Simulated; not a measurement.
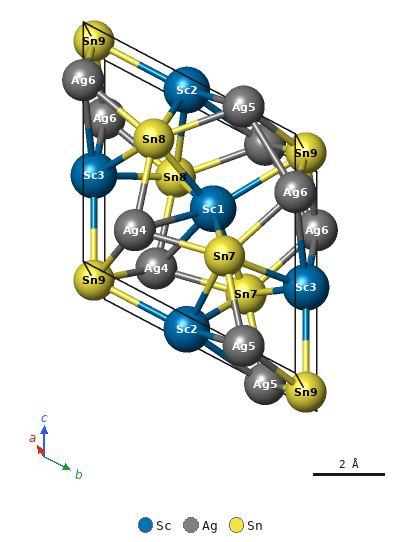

The structure (ball-and-stick view of the reduced cell, seen at an oblique angle; atoms are numbered from 1 in the order of the input).

# Two runs on ScAgSn

System: ScAgSn (P-62m, 9 atoms in the cell).
Method of run A: DFT with PBE, PAW plane waves, no spin polarisation.

The structure derives from an entry of the Crystallography Open Database. Text and figures count atoms from 1; the logs count them from 0 in places.

### Input file, run A
```yaml
crystal:
  lattice:
    - [3.510008, 6.07951, 0.0]
    - [-3.510008, 6.07951, 0.0]
    - [0.0, 0.0, 4.301024]
  atoms:
    - { symbol: Sc, position: [0.5618, 0.4382, 0.5] }
    - { symbol: Sc, position: [0.4382, 0.0, 0.5] }
    - { symbol: Sc, position: [0.0, 0.5618, 0.5] }
    - { symbol: Ag, position: [0.2434, 0.7566, 0.0] }
    - { symbol: Ag, position: [0.7566, 0.0, 0.0] }
    - { symbol: Ag, position: [0.0, 0.2434, 0.0] }
    - { symbol: Sn, position: [0.6667, 0.6666, 0.0] }
    - { symbol: Sn, position: [0.3333, 0.3334, 0.0] }
    - { symbol: Sn, position: [0.0, 0.0, 0.5] }
  symmetry: { tolerance: 0.0003 }
kpoints:
  mp_grid: { grid: [3, 3, 4], shift: [0, 0, 0] }
magnetization:
  spin_polarized: false
scf:
  occupations: { method: fermi_dirac }
hamiltonian:
  pseudopotentials: { kind: paw }
  xc: pbe
basis:
  ecutwfc: 420
output:
  forces: true
  stress: true
  eigenvalues: true
```

Launched with:
```bash
dft run input.yaml --threads 1 --pin off --max-ram 2560MiB --backend cpu --events-out ev --progress --plain --runs-dir out
```

Hardware: 1 thread of Intel Xeon (Granite Rapids), 64 GiB of memory available, shared host.

### Output, shortened to warnings, some set-up lines, iterations and results (run A)
```
Warning: the atoms were moved onto the symmetric positions of the space group found under crystal.symmetry.tolerance 3.0e-4 (fractional; no operation is sought that the atoms, as they stand in a round, miss by more than twice it, and no atom is moved by as much as it), and the run uses the moved positions. Before a round's move an operation carried an atom to 7.02e-4 Å from where it should land, …
Basis set: ecut = 420 eV, 3621 PW (Γ), exchange–correlation on 96×96×60 points (8 copies of the dense FFT grid, shifted against one another)
Symmetry: 12 space group operations
k-points: 9 of 36 (time reversal used)
Initial density: superposition of atomic densities (neutral atoms: chi_scale 0, normalization atom), corrected by the library's trained network
[...]
SCF iter   1: F=—  HF=-47255.715938 eV  |F-HF|=—  |Δ(HF+E_count)|=         —  Δρ=1.42e-3  dr2=6.67e-3  ethr=1.77e-3  ⟨swp⟩=6.7  Hψ=2621  notcnv=0
SCF iter   2: F=—  HF=-47255.717002 eV  |F-HF|=—  |Δ(HF+E_count)|=   1.06e-3  Δρ=8.35e-4  dr2=3.07e-3  ethr=5.05e-6  ⟨swp⟩=2.6  Hψ=1085  notcnv=0
SCF iter   3: F=—  HF=-47255.716715 eV  |F-HF|=—  |Δ(HF+E_count)|=   2.87e-4  Δρ=2.21e-4  dr2=3.21e-4  ethr=2.32e-6  ⟨swp⟩=2.0  Hψ=808  notcnv=0
SCF iter   4: F=—  HF=-47255.716643 eV  |F-HF|=—  |Δ(HF+E_count)|=   7.27e-5  Δρ=9.77e-5  dr2=2.63e-5  ethr=2.43e-7  ⟨swp⟩=2.1  Hψ=1094  notcnv=0
SCF iter   5: F=—  HF=-47255.716753 eV  |F-HF|=—  |Δ(HF+E_count)|=   1.10e-4  Δρ=3.05e-5  dr2=2.83e-6  ethr=1.99e-8  ⟨swp⟩=2.0  Hψ=859  notcnv=0
SCF iter   6: F=—  HF=-47255.716752 eV  |F-HF|=—  |Δ(HF+E_count)|=   8.06e-8  Δρ=8.77e-6  dr2=1.90e-7  ethr=2.14e-9  ⟨swp⟩=2.0  Hψ=961  notcnv=0
SCF iter   7: F=-47255.716752 eV  HF=-47255.716752 eV  |F-HF|=1.86e-8  |Δ(HF+E_count)|=   6.28e-9  Δρ=3.52e-6  dr2=2.79e-8  ethr=7.58e-11  ⟨swp⟩=5.7  Hψ=2513  notcnv=0
SCF 1 converged in 7 iterations: F = -47255.716752 eV  dr2 = 2.79e-8
SCF converged after 7 iterations
Free energy (F): -47255.716752 eV
Harris-Foulkes:  -47255.716752 eV  (|F-HF|=1.86e-8)
Internal energy: -47255.629749 eV  (E = F + TS)
E sigma→0 (E₀):  -47255.673251 eV
Entropy (-TS):   -0.087003 eV (-9.667 meV/atom)
Fermi energy:    13.873556 eV
--- Per-component energies (eV) ---
  E_band       = -1427.183657
  E_kinetic    = 2936.964243
  E_local      = -13022.381374  (includes V_loc(G=0)·N_el)
  E_nonlocal   = 388.192143
  E_hartree    = 6157.794659
  E_xc         = -2021.619180
  E_vxc        = -1390.130588  (∫ρ·V_xc dr)
  E_paw        = -26985.704170  (= ΣΔE_a)
  E_vpaw       = -2655.433027  (= ΣTr[D̂ρ^β])
  E_aug_tail   = 0.000961  (compensation charges beyond the density's cutoff)
  E_ewald      = -14708.877032
  E_smearing   = -0.087003  (= −TS)
  E_closure    = 0.000000  (closes the sum)
  Σ components = -47255.716752   (vs F -47255.716752, Δ=0.00e0)
--- Forces (eV/Å), atoms counted from 1 ---
  atom   1  Sc     0.08636447    -0.00000000     0.00000000
  atom   2  Sc    -0.04318223    -0.07479382     0.00000000
  atom   3  Sc    -0.04318223     0.07479382     0.00000000
  atom   4  Ag     0.19002573    -0.00000000     0.00000000
  atom   5  Ag    -0.09501287    -0.16456711     0.00000000
  atom   6  Ag    -0.09501287     0.16456711     0.00000000
  atom   7  Sn    -0.00000000    -0.00000000     0.00000000
  atom   8  Sn    -0.00000000     0.00000000     0.00000000
  atom   9  Sn    -0.00000000     0.00000000     0.00000000
  max |Σ_I F_I| component: 4.86e-17 eV/Å
--- Stress (GPa, compression-positive) ---
        5.580696       0.000000       0.000000
       -0.000000       5.580696       0.000000
        0.000000       0.000000       5.974993
  P = ⅓ Tr σ = 5.7121 GPa (57.121 kbar)
```

The input of run B differs as follows (lines with − go, lines with + come):
```diff
+  initial_density: { chi_scale: 0.0 }
+total_charge: 1
```

Predict how the results change.

The total energies belong to different systems, so their difference says nothing on which is more stable or more accurate. The pressure goes from 5.71 to 8.55 GPa. The largest force goes from 0.190 to 0.101 eV/Å. A charged cell is computed with a uniform neutralising background, so its energy and pressure depend on the cell and aren't those of a real crystal. The SCF takes 9 iterations against 7. The two runs start from different initial densities, which also moves the count.

### Output, shortened to warnings, some set-up lines, iterations and results (run B)
```
Warning: the atoms were moved onto the symmetric positions of the space group found under crystal.symmetry.tolerance 3.0e-4 (fractional; no operation is sought that the atoms, as they stand in a round, miss by more than twice it, and no atom is moved by as much as it), and the run uses the moved positions. Before a round's move an operation carried an atom to 7.02e-4 Å from where it should land, …
Basis set: ecut = 420 eV, 3621 PW (Γ), exchange–correlation on 96×96×60 points (8 copies of the dense FFT grid, shifted against one another)
Symmetry: 12 space group operations
k-points: 9 of 36 (time reversal used)
Initial density: superposition of atomic densities (chi_scale 0, normalization cell)
[...]
SCF iter   1: F=—  HF=-47270.154794 eV  |F-HF|=—  |Δ(HF+E_count)|=         —  Δρ=3.84e-2  dr2=3.78e0  ethr=3.10e-3  ⟨swp⟩=6.0  Hψ=2426  notcnv=0
SCF iter   2: F=—  HF=-47269.687091 eV  |F-HF|=—  |Δ(HF+E_count)|=   4.68e-1  Δρ=2.06e-2  dr2=1.16e0  ethr=2.89e-3  ⟨swp⟩=2.0  Hψ=921  notcnv=0
SCF iter   3: F=—  HF=-47269.451826 eV  |F-HF|=—  |Δ(HF+E_count)|=   2.35e-1  Δρ=4.74e-3  dr2=9.03e-2  ethr=8.88e-4  ⟨swp⟩=2.0  Hψ=1035  notcnv=0
SCF iter   4: F=—  HF=-47269.436198 eV  |F-HF|=—  |Δ(HF+E_count)|=   1.56e-2  Δρ=1.31e-3  dr2=4.95e-3  ethr=6.89e-5  ⟨swp⟩=2.2  Hψ=1062  notcnv=0
SCF iter   5: F=—  HF=-47269.435216 eV  |F-HF|=—  |Δ(HF+E_count)|=   9.81e-4  Δρ=3.35e-4  dr2=3.33e-4  ethr=3.78e-6  ⟨swp⟩=2.0  Hψ=949  notcnv=0
SCF iter   6: F=—  HF=-47269.435200 eV  |F-HF|=—  |Δ(HF+E_count)|=   1.63e-5  Δρ=7.84e-5  dr2=1.82e-5  ethr=2.54e-7  ⟨swp⟩=2.0  Hψ=952  notcnv=0
SCF iter   7: F=—  HF=-47269.435297 eV  |F-HF|=—  |Δ(HF+E_count)|=   9.67e-5  Δρ=2.31e-5  dr2=1.31e-6  ethr=1.39e-8  ⟨swp⟩=2.0  Hψ=1089  notcnv=0
SCF iter   8: F=—  HF=-47269.435297 eV  |F-HF|=—  |Δ(HF+E_count)|=   1.66e-7  Δρ=7.39e-6  dr2=1.17e-7  ethr=9.97e-10  ⟨swp⟩=2.0  Hψ=1088  notcnv=0
SCF iter   9: F=-47269.435297 eV  HF=-47269.435297 eV  |F-HF|=2.20e-9  |Δ(HF+E_count)|=   2.87e-8  Δρ=1.83e-6  dr2=6.75e-9  ethr=7.63e-11  ⟨swp⟩=5.9  Hψ=2616  notcnv=0
SCF 1 converged in 9 iterations: F = -47269.435297 eV  dr2 = 6.75e-9
SCF converged after 9 iterations
Free energy (F): -47269.435297 eV
Harris-Foulkes:  -47269.435297 eV  (|F-HF|=2.20e-9)
Internal energy: -47269.314349 eV  (E = F + TS)
E sigma→0 (E₀):  -47269.374823 eV
Entropy (-TS):   -0.120947 eV (-13.439 meV/atom)
Fermi energy:    13.579784 eV
--- Per-component energies (eV) ---
  E_band       = -1440.145155
  E_kinetic    = 2920.832883
  E_local      = -13024.524110  (includes V_loc(G=0)·N_el)
  E_nonlocal   = 383.115250
  E_hartree    = 6154.297109
  E_xc         = -2012.081053
  E_vxc        = -1377.567062  (∫ρ·V_xc dr)
  E_paw        = -26982.078356  (= ΣΔE_a)
  E_vpaw       = -2650.600275  (= ΣTr[D̂ρ^β])
  E_aug_tail   = 0.000959  (compensation charges beyond the density's cutoff)
  E_ewald      = -14708.877032
  E_smearing   = -0.120947  (= −TS)
  E_closure    = -0.000000  (closes the sum)
  E_deformation_potential = 20.258679  (in the stress; not in F)
  Σ components = -47269.435297   (vs F -47269.435297, Δ=0.00e0)
--- Forces (eV/Å), atoms counted from 1 ---
  atom   1  Sc     0.09660963    -0.00000000     0.00000000
  atom   2  Sc    -0.04830481    -0.08366639     0.00000000
  atom   3  Sc    -0.04830481     0.08366639     0.00000000
  atom   4  Ag     0.10111810    -0.00000000     0.00000000
  atom   5  Ag    -0.05055905    -0.08757084     0.00000000
  atom   6  Ag    -0.05055905     0.08757084     0.00000000
  atom   7  Sn    -0.00000000     0.00000000     0.00000000
  atom   8  Sn    -0.00000000     0.00000000     0.00000000
  atom   9  Sn    -0.00000000     0.00000000     0.00000000
  max |Σ_I F_I| component: 2.75e-17 eV/Å
--- Stress (GPa, compression-positive) ---
        8.388665       0.000000       0.000000
       -0.000000       8.388665       0.000000
        0.000000       0.000000       8.870286
  P = ⅓ Tr σ = 8.5492 GPa (85.492 kbar)
```

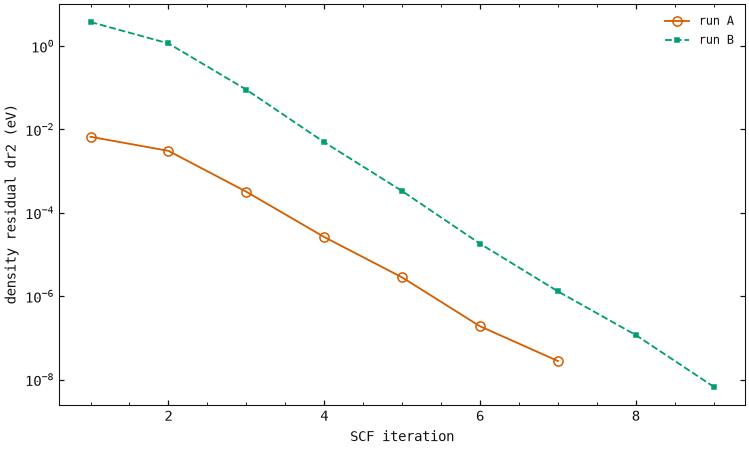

Convergence of the two runs: density residual dr2 against the SCF iteration. Run A takes 7 iterations in all, and run B takes 9.

### The two runs side by side

| quantity | run A | run B |
| --- | --- | --- |
| outcome | converged | converged |
| free energy per atom (eV) | −5250.6352 | −5252.1595 |
| energy per atom, smearing taken to zero (eV) | −5250.6304 | −5252.1528 |
| pressure (GPa) | 5.71 | 8.55 |
| largest force (eV/Å) | 0.190 | 0.101 |
| SCF iterations | 7 | 9 |
| irreducible k-points | 9 | 9 |
| plane waves at Γ | 3621 | 3621 |
| wall time (shared host) | 6.1 s | 7.4 s |

For both runs: Warnings: the structure was made exactly symmetric. For run A: The cell is under a pressure of 5.7 GPa at this level, so it is not at its equilibrium volume.
